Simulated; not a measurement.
## Single-point calculation of CdCl$_{2}$

- system: CdCl$_{2}$ (3 atoms in the cell)
- method: DFT, PBEsol, PAW with the program's default frozen-core files, scalar-relativistic; levels at fixed fractional wave vectors of a strained or displaced cell, no spin polarisation

The structure derives from an entry of the Crystallography Open Database. It belongs to a series of runs on one base structure; here: unstrained, PAW files.

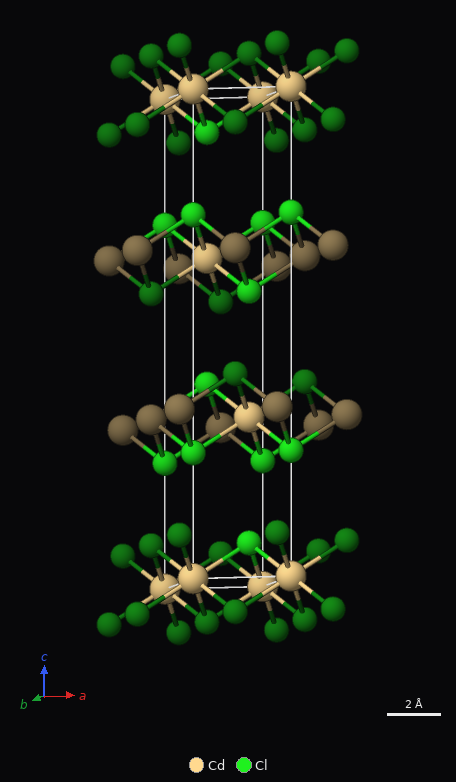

**Figure 1.** The structure as given in the input (ball-and-stick view of the cell 3 times as large as that of the calculation, set on its symmetry axes, seen at an oblique angle; neighbours outside the cell are drawn fainter). An atom can appear more than once, as a periodic image. Near neighbours in the periodic cell (some may lie outside the picture): Cd has 6 Cl at 2.63 Å; Cl has 3 Cd at 2.63 Å.

## Input file
```yaml
crystal:
  lattice:
    - [1.91005109732, 1.1027685152, 6.22866125219]
    - [-1.91005109732, 1.1027685152, 6.22866125219]
    - [0.0, -2.20553703041, 6.22866125219]
  atoms:
    - { symbol: Cd, position: [0.0, 0.0, 0.0] }
    - { symbol: Cl, position: [0.257000089399, 0.257000089399, 0.257000089399] }
    - { symbol: Cl, position: [0.742999910601, 0.742999910601, 0.742999910601] }
kpoints:
  mp_grid: { grid: [8, 8, 8] }
scf:
  occupations: { method: fixed }
  convergence: { dr2_threshold: 1.0e-10 }
hamiltonian:
  xc: pbesol
  pseudopotentials: { kind: paw }
output:
  forces: true
  stress: true
  eigenstates:
    kpoints:
      - [0.0, 0.0, 0.0]
      - [0.5, 0.5, 0.5]
      - [0.0, 0.5, 0.5]
      - [0.5, 0.0, 0.5]
      - [0.5, 0.5, 0.0]
      - [-0.5, 0.0, 0.0]
      - [0.0, -0.5, 0.0]
      - [0.0, 0.0, -0.5]
  eigenvalues: true
```

Launch command:
```bash
dft run input.yaml --threads 2 --pin off --max-ram 6144MiB --backend cpu --events-out ev --progress --plain --runs-dir out
```

## What the program printed
```
basis.fft_grid_basis auto: the FFT boxes are laid along the combinations [[1, 0, -1], [0, 1, -1], [0, 0, 1]] of the cell's own vectors, 3.820, 3.820 and 6.608 Å long. The dense box has 27×27×45 points. Along the cell's own vectors, as sized, it would have 45×45×45, 2.78 times as many. Of the 12 symmetry operations that the crystal satisfies within crystal.symmetry.tolerance (time reversal apart; of a slab, those that keep its plane) the dense box along the cell's own vectors carries 12, and the one as laid loses 8 of those. basis.fft_grid_basis: typed keeps the cell's own vectors: state it where this run's energies or levels are differenced outside the engine with another run's, or held beside a run that keeps those vectors.
Engine: dft, x86_64-unknown-linux-gnu
Pseudopotentials: kind: paw
Pseudopotential: Cd, paw, valence charge 20, recommended cutoff 420 eV (normal), Cd.paw
Pseudopotential: Cl, paw, valence charge 7, recommended cutoff 420 eV (normal), Cl.paw
Functional definition: PBEsol
  exchange = pbesol_x
  correlation = pbesol_c
Crystal: 3 atoms, lattice volume = 78.718 Å³
Basis set: ecut = 420 eV, 1527 PW (Γ), FFT grids on a1−a3, a2−a3, a3, exchange–correlation on 54×54×90 points (8 copies of the dense FFT grid, shifted against one another)
Bands: 21, of which v1, the nominal top of the filled ones, is band 17 counted from 1 (16 counted from 0)
Symmetry: 12 space group operations
Space group: R-3m (ITA 166), of the structure as read, at distance tolerance 4.3e-5 Å
k-points: 65 of 512
Non-local potential: Cd, projectors of the file, l = 0: 3, l = 1: 2, l = 2: 2, l = 3: 1
Non-local potential: Cl, projectors of the file, l = 0: 2, l = 1: 2, l = 2: 2
PAW form: soft (Blöchl's): semilocal exchange-correlation on the pseudo side does not see the compensation charge
PAW frozen core: Cd, regenerated for the run's functional, and the local potential with it (the file was generated under x = pbe(κ = 0.804, μ = 0.2195149727645171), c = pbe(β = 0.06672455060314922))
PAW frozen core: Cl, regenerated for the run's functional, and the local potential with it (the file was generated under x = pbe(κ = 0.804, μ = 0.2195149727645171), c = pbe(β = 0.06672455060314922))
PAW one-centre angular grid: Cd, 590 points (default); XC on 64 Gauss nodes
PAW one-centre angular grid: Cl, 110 points (default); XC on 64 Gauss nodes
Initial density: superposition of atomic densities (neutral atoms: chi_scale 0, normalization atom), corrected by the library's trained network
Initial wavefunctions: pseudopotential atomic-orbital guess
Functional: x = pbesol(κ = 0.804, μ = 0.12345679012345678), c = pbesol(β = 0.046)
SCF iter   1: F=—  HF=-10308.950080 eV  |F-HF|=—  |Δ(HF+E_count)|=         —  Δρ=4.93e-3  dr2=2.44e-2  ethr=1.77e-3  ⟨swp⟩=5.0  Hψ=5382  notcnv=0  defer=129
preconditioner: auto → Resta (q_TF=auto, 2.372 Å⁻¹)  ε∞=3.9  [insulator: Δε(μ)=3.559 eV  Ē_g=12.626 eV  n_scr=22 (ndim 8)  ℏωp=21.3 eV  f_vac=0.195  ε∞_Penn≈3.9]
SCF iter   2: F=—  HF=-10308.943362 eV  |F-HF|=—  |Δ(HF+E_count)|=   6.72e-3  Δρ=1.86e-3  dr2=3.54e-3  ethr=7.19e-5  ⟨swp⟩=2.9  Hψ=2786  notcnv=0  defer=130
SCF iter   3: F=—  HF=-10308.942531 eV  |F-HF|=—  |Δ(HF+E_count)|=   8.30e-4  Δρ=4.51e-4  dr2=1.13e-4  ethr=1.04e-5  ⟨swp⟩=2.0  Hψ=1888  notcnv=0  defer=130
SCF iter   4: F=—  HF=-10308.942574 eV  |F-HF|=—  |Δ(HF+E_count)|=   4.25e-5  Δρ=1.56e-4  dr2=1.94e-5  ethr=3.31e-7  ⟨swp⟩=2.4  Hψ=2116  notcnv=0  defer=75
SCF iter   5: F=—  HF=-10308.942579 eV  |F-HF|=—  |Δ(HF+E_count)|=   4.91e-6  Δρ=3.60e-5  dr2=1.17e-6  ethr=5.70e-8  ⟨swp⟩=2.0  Hψ=2080  notcnv=0  defer=3
SCF iter   6: F=—  HF=-10308.942581 eV  |F-HF|=—  |Δ(HF+E_count)|=   2.53e-6  Δρ=8.98e-6  dr2=1.01e-7  ethr=3.43e-9  ⟨swp⟩=2.0  Hψ=2210  notcnv=0  defer=1
SCF iter   7: F=—  HF=-10308.942581 eV  |F-HF|=—  |Δ(HF+E_count)|=   4.35e-8  Δρ=1.92e-6  dr2=3.82e-9  ethr=2.98e-10  ⟨swp⟩=2.0  Hψ=1755  notcnv=0  defer=1
SCF iter   8: F=—  HF=-10308.942581 eV  |F-HF|=—  |Δ(HF+E_count)|=   4.04e-9  Δρ=5.96e-7  dr2=3.02e-10  ethr=1.12e-11  ⟨swp⟩=2.0  Hψ=2181  notcnv=0  defer=1
SCF iter   9: F=-10308.942581 eV  HF=-10308.942581 eV  |F-HF|=4.00e-11  |Δ(HF+E_count)|=  4.77e-10  Δρ=1.53e-7  dr2=3.10e-11  ethr=1.00e-12  ⟨swp⟩=6.6  Hψ=6269  notcnv=0
SCF 1 converged in 9 iterations: F = -10308.942581 eV  dr2 = 3.10e-11
  greatest PAW one-centre occupation: 1.000 electrons in one spin orbital (limit 2), on the Cd atom at site 0 (counted from 0), in its partial waves of l = 0
```

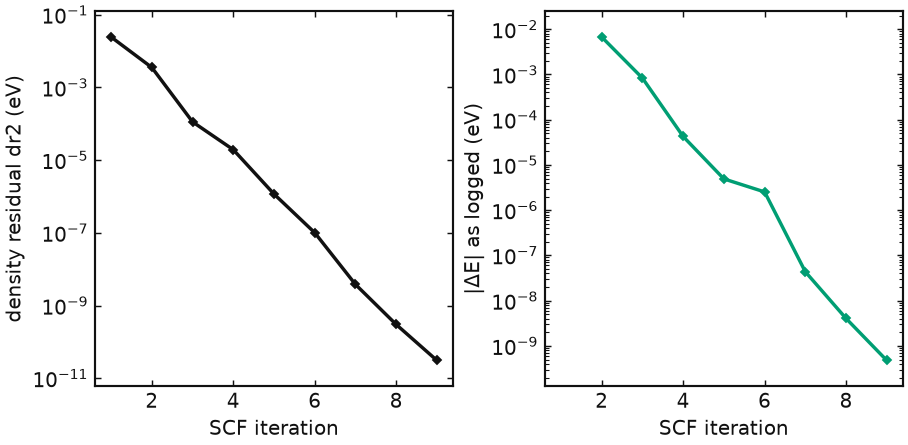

**Figure 2.** Convergence of the self-consistent field: density residual dr2 and size of the energy change against the SCF iteration. The residual falls at every step.

```
NSCF: frozen V_eff on 8 k-points
SCF converged after 9 iterations
Free energy (F): -10308.942581 eV
Harris-Foulkes:  -10308.942581 eV  (|F-HF|=4.00e-11)
Internal energy: -10308.942581 eV  (E = F + TS)
E sigma→0 (E₀):  -10308.942581 eV
Fermi energy:    3.142118 eV
--- Per-component energies (eV) ---
  E_band       = -589.924639
  E_kinetic    = 825.667566
  E_local      = -5391.437946  (includes V_loc(G=0)·N_el)
  E_nonlocal   = 96.563970
  E_hartree    = 2439.090120
  E_xc         = -386.006001
  E_vxc        = -461.914578  (∫ρ·V_xc dr)
  E_paw        = -5299.181944  (= ΣΔE_a)
  E_vpaw       = -536.983819  (= ΣTr[D̂ρ^β])
  E_aug_tail   = 0.000200  (compensation charges beyond the density's cutoff)
  E_ewald      = -2594.137369
  E_core_change = 0.498824  (= ΣΔE_core)
  E_smearing   = -0.000000  (= −TS)
  E_closure    = 0.000000  (closes the sum)
  Σ components = -10308.942581   (vs F -10308.942581, Δ=0.00e0)
--- Forces (eV/Å), atoms counted from 1 ---
  atom   1  Cd    -0.00000000    -0.00000000    -0.00000000
  atom   2  Cl     0.00000000     0.00000000    -0.00015802
  atom   3  Cl    -0.00000000    -0.00000000     0.00015802
  max |Σ_I F_I| component: 4.70e-30 eV/Å
--- Stress (GPa, compression-positive) ---
        0.012886       0.000000       0.000000
        0.000000       0.012886      -0.000000
        0.000000      -0.000000       0.014720
  P = ⅓ Tr σ = 0.0135 GPa (0.135 kbar)
--- Band table (eV; the first three rows and the last of 65) ---
  k-point 0: bands = ["-96.7869", "-57.9052", "-57.9012", "-57.9012", "-10.5576", "-9.8795", "-3.3273", "-3.3273", "-3.1374", "-2.8625", "-2.8625", "0.2382", "2.5305", "2.5305", "2.8006", "3.0942", "3.0942", "6.7592", "9.2770", "12.2490", "12.2490"]
  k-point 1: bands = ["-96.7869", "-57.9052", "-57.9014", "-57.9013", "-10.4862", "-9.8808", "-3.2950", "-3.2774", "-3.0914", "-2.8795", "-2.8650", "0.2326", "2.1068", "2.4120", "2.6794", "2.8778", "3.0655", "7.2721", "9.8065", "11.4710", "12.5006"]
  k-point 2: bands = ["-96.7869", "-57.9051", "-57.9020", "-57.9014", "-10.3037", "-9.8861", "-3.2358", "-3.1724", "-2.9640", "-2.9149", "-2.8446", "0.1539", "1.3930", "2.0277", "2.1071", "2.8474", "3.0249", "8.0720", "10.3561", "11.4395", "12.9657"]
  k-point 64: bands = ["-96.7869", "-57.9052", "-57.9012", "-57.9012", "-10.4858", "-9.9705", "-3.3260", "-3.3260", "-3.1042", "-2.8623", "-2.8623", "0.6094", "2.0388", "2.4795", "2.4795", "3.1421", "3.1421", "7.6132", "9.2317", "12.4058", "12.4058"]
```

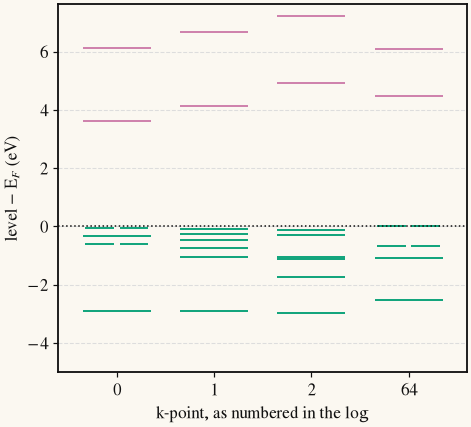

**Figure 3.** Kohn–Sham levels near the Fermi level (dotted) at the few k-points that the log prints; levels within 0.02 eV of each other stand side by side. Among these points the highest filled and lowest empty levels are 3.62 eV apart, which is the gap on the mesh.

## Results in brief

| quantity | value |
| --- | --- |
| outcome | converged |
| space group (tolerance 0.01 Å) | R-3m (166) |
| electrons treated | 34 |
| free energy | −10308.9426 eV |
| Fermi energy | 3.142 eV |
| gap on the k-point mesh | 3.62 eV |
| pressure | 0.01 GPa |
| largest force (length of the vector) | under 0.001 eV/Å |
| hardware | 2 threads of Intel Xeon (Granite Rapids), 32 GiB of memory available, shared host |
| wall time | 2 s (CPU time 3.7 s) |
| peak memory | 0.44 GiB |
